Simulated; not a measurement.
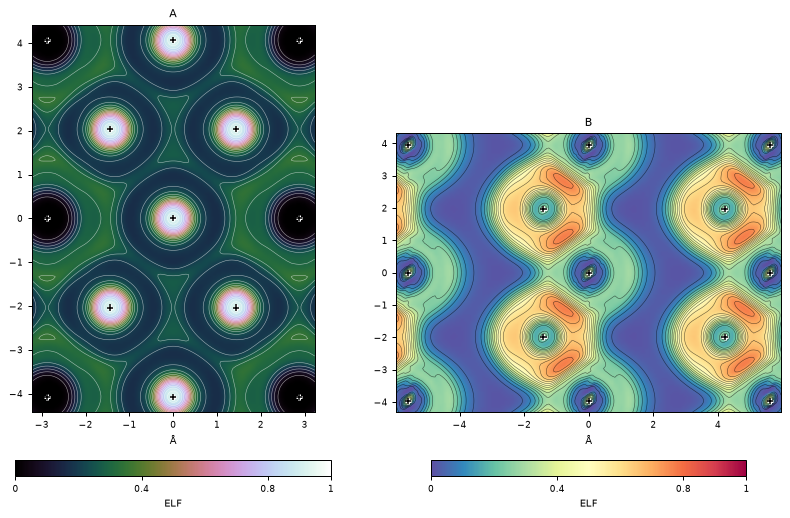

The ELF of 2 systems, each on a plane through atoms (crosses mark nuclei in the plane).

Method: DFT LDA, scalar-relativistic, plane waves, PAW.

System 1: Cu3Sn, the (110) plane of the conventional cell. Space group Fm-3m; a structure from a database of computed crystals, not necessarily the ambient phase; computed pressure about 22 GPa in this cell; computed without spin polarisation.

```xyz
16
Lattice="5.7593 0.0000 0.0000 0.0000 5.7593 0.0000 0.0000 0.0000 5.7593" Properties=species:S:1:pos:R:3 pbc="T T T"
Cu    2.8797    0.0000    0.0000
Cu    0.0000    2.8797    0.0000
Cu    0.0000    0.0000    2.8797
Cu    2.8797    2.8797    2.8797
Cu    4.3195    1.4398    1.4398
Cu    1.4398    4.3195    1.4398
Cu    1.4398    1.4398    4.3195
Cu    4.3195    4.3195    4.3195
Cu    1.4398    1.4398    1.4398
Cu    4.3195    4.3195    1.4398
Cu    4.3195    1.4398    4.3195
Cu    1.4398    4.3195    4.3195
Sn    0.0000    0.0000    0.0000
Sn    2.8797    2.8797    0.0000
Sn    2.8797    0.0000    2.8797
Sn    0.0000    2.8797    2.8797
```

System 2: GaAs, the (110) plane of the conventional cell. Space group F-43m; a structure from a database of computed crystals, not necessarily the ambient phase.

```
CELL_PARAMETERS angstrom
5.60338 0.00000 0.00000
0.00000 0.00000 -5.60338
0.00000 5.60338 0.00000
ATOMIC_POSITIONS crystal
Ga 0.50000 0.50000 0.00000
Ga 0.00000 0.50000 0.50000
Ga 0.00000 0.00000 0.00000
Ga 0.50000 0.00000 0.50000
As 0.75000 0.75000 0.25000
As 0.25000 0.75000 0.75000
As 0.25000 0.25000 0.25000
As 0.75000 0.25000 0.75000
```

Question: Which map belongs to which system?

Answer: Panel A is system 1, Cu3Sn: the plane holds Cu and Sn. Cu–Cu (2.49 Å): the ELF is about 0.25 at the midpoint (no shared electron pair shows on this line). Panel B is system 2, GaAs: the plane holds Ga and As. Ga–As (2.43 Å): the ELF peaks at about 0.75 between the atoms; a covalent bond.

Of two timed runs behind this (LDA cell relaxation; inputs of 2 to 4 atoms), the shorter needed 4.7 s of wall time and the longer 52 s, on 1 to 8 threads of Arm Neoverse V1 or Intel Xeon 6975P-C (Granite Rapids). Launch command of the longer: `dft run input.yaml --threads 1 --pin off --max-ram 3072MiB --backend cpu --events-out ev --progress --plain --runs-dir out`. The hosts were shared, so the times are rough. The program was a development build.
